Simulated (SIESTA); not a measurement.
**A series of single points on Al**

System: Al (Fm-3m, 1 atom in the cell).
Method: Kohn-Sham DFT of a periodic cell, LDA, PseudoDojo 0.4 standard, converted to PSML, no spin polarisation (SIESTA 5.4.2).

The 7 runs differ only in the geometry, by an even scaling of the cell at fixed fractional positions. The structure derives from an entry of the Crystallography Open Database.

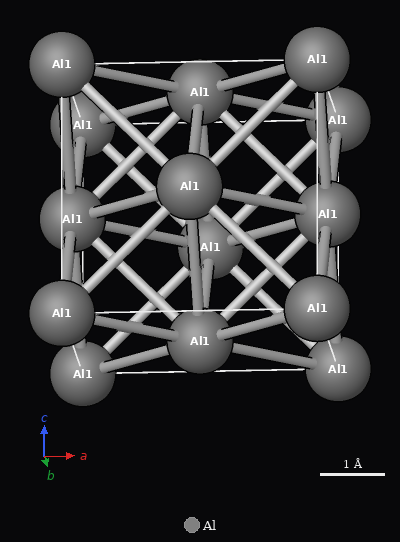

Figure 1. The structure of run 4 (ball-and-stick view of the cell 4 times as large as that of the calculation, set on its symmetry axes, seen at an oblique angle; atoms are numbered from 1 in the order of the input).

## Input of run 4
```
SystemName                      Aluminum
SystemLabel                     Al
NumberOfSpecies                 1
NumberOfAtoms                   1
%block ChemicalSpeciesLabel
  1  13 Al
%endblock ChemicalSpeciesLabel

LatticeConstant                 1.0 Ang
%block LatticeVectors
     0.0000000000     2.0248050000     2.0248050000
     2.0248050000     0.0000000000     2.0248050000
     2.0248050000     2.0248050000     0.0000000000
%endblock LatticeVectors
AtomicCoordinatesFormat         Fractional
%block AtomicCoordinatesAndAtomicSpecies
     0.0000000000     0.0000000000     0.0000000000  1  Al
%endblock AtomicCoordinatesAndAtomicSpecies

%block kgrid.MonkhorstPack
   11   0   0  0.0
    0  11   0  0.0
    0   0  11  0.0
%endblock kgrid.MonkhorstPack
XC.Functional                   LDA
XC.Authors                      PW92
PAO.BasisSize                   DZP
PAO.EnergyShift                 0.003 Ry
Mesh.Cutoff                     500 Ry
OccupationFunction              FD
ElectronicTemperature           0.05 eV
MaxSCFIterations                120
SCF.MustConverge                false
SCF.Mixer.Method                Pulay
SCF.Mixer.Weight                0.25
SCF.Mixer.History               8
SCF.DM.Tolerance                5.0e-05
SCF.H.Tolerance                 1.0e-03 eV
WriteForces                     true
Charge.Mulliken                 end
BandLinesScale                  ReciprocalLatticeVectors
%block BandLines
    1    0.000000   0.000000   0.000000  \Gamma
   12    0.500000   0.000000   0.500000  X
    6    0.500000   0.250000   0.750000  W
    4    0.375000   0.375000   0.750000  K
   13    0.000000   0.000000   0.000000  \Gamma
   11    0.500000   0.500000   0.500000  L
    8    0.625000   0.250000   0.625000  U
    4    0.500000   0.250000   0.750000  W
    9    0.500000   0.500000   0.500000  L
    8    0.375000   0.375000   0.750000  K
    1    0.625000   0.250000   0.625000  U
    4    0.500000   0.000000   0.500000  X
%endblock BandLines
```

Command:
```bash
siesta Al.fdf > Al.out 2>&1
```

Lattice vectors (Å) and fractional positions of run 4:
```
   0.000000    2.024805    2.024805
   2.024805    0.000000    2.024805
   2.024805    2.024805    0.000000
Al  0.000000  0.000000  0.000000
```

Run 6 has the same physical settings and fractional positions; its lattice vectors (Å) are:
```
   0.000000    2.051450    2.051450
   2.051450    0.000000    2.051450
   2.051450    2.051450    0.000000
```

## Results, with one run withheld

| run | volume per atom (Å³) | free energy per atom, from the lowest run given (meV) | pressure (GPa) |
| --- | --- | --- | --- |
| 1 | 15.607 | 0.89 | 1.43 |
| 2 | 15.939 | 0.00 | −0.50 |
| 3 | 16.271 | 2.87 | −2.20 |
| 4 | 16.603 | 9.05 | −3.70 |
| 5 | 16.935 | 18.15 | −5.03 |
| 6 | 17.267 | ? | ? |
| 7 | 17.599 | 43.75 | −7.20 |

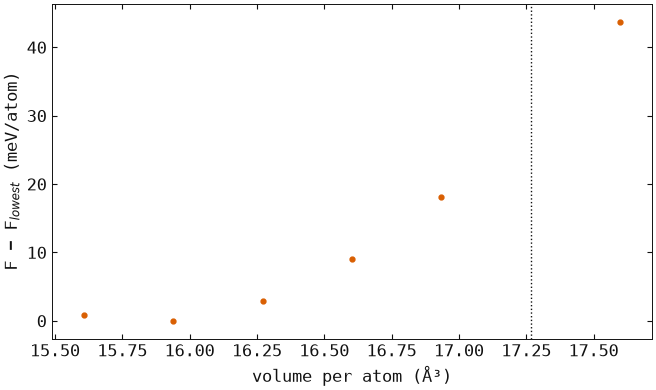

Figure 2. Free energy per atom of the runs given; the dotted line marks run 6.

Fit the runs given and predict run 6.

A cubic polynomial in V^(−2/3) (the Birch–Murnaghan form), fitted to the 6 runs given, misses them by under 0.01 meV per atom. With x = V^(−2/3) − 0.15447 Å⁻², it reads F = 6.2328 − 3140.3 x + 3.8106e+05 x² + 1.2846e+06 x³ (meV per atom). At run 6 it gives 29.82 meV per atom, and the run itself gives 29.84. The slope of the fit gives a pressure −dF/dV of −6.20 GPa there, and the run prints −6.19 GPa. The fit has its minimum at 15.846 Å³ per atom, where V d²F/dV² gives 89.6 GPa: the bulk modulus at this level, since symmetry fixes the shape and the positions.

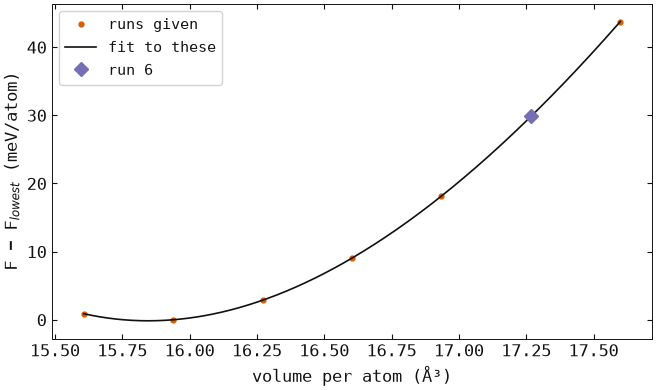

Figure 3. The fit and the withheld run.

## Some lines of the output (run 6)
```
[...]
outcell: Cell volume (Ang**3)        :     17.2668
stepf: Fermi-Dirac step function
siesta: Etot    =       -64.214032
siesta: FreeEng =       -64.218114
        iscf     Eharris(eV)        E_KS(eV)     FreeEng(eV)     dDmax    Ef(eV) dHmax(eV)
siesta: E_KS(eV) =              -64.2155
siesta: E_KS - E_eggbox =       -64.2155
siesta: Etot    =       -64.215508
siesta: FreeEng =       -64.219604
siesta:         Fermi =      -5.831145
siesta: Cell volume =         17.266843 Ang**3
    Orbital volume contribution        =           1.830624 eV
```

Notes: Points of doubt noted for this run: mulliken charges of long orbitals. With a small basis of atomic orbitals these values can differ much from converged plane-wave results.

Wall times: LDA band structure, 30 s; LDA single point (6 runs), 28 to 35 s each. They ran on one thread of Arm Neoverse V1. The times give a sense of scale, and aren't a controlled comparison. The hosts were shared, so the times are rough.
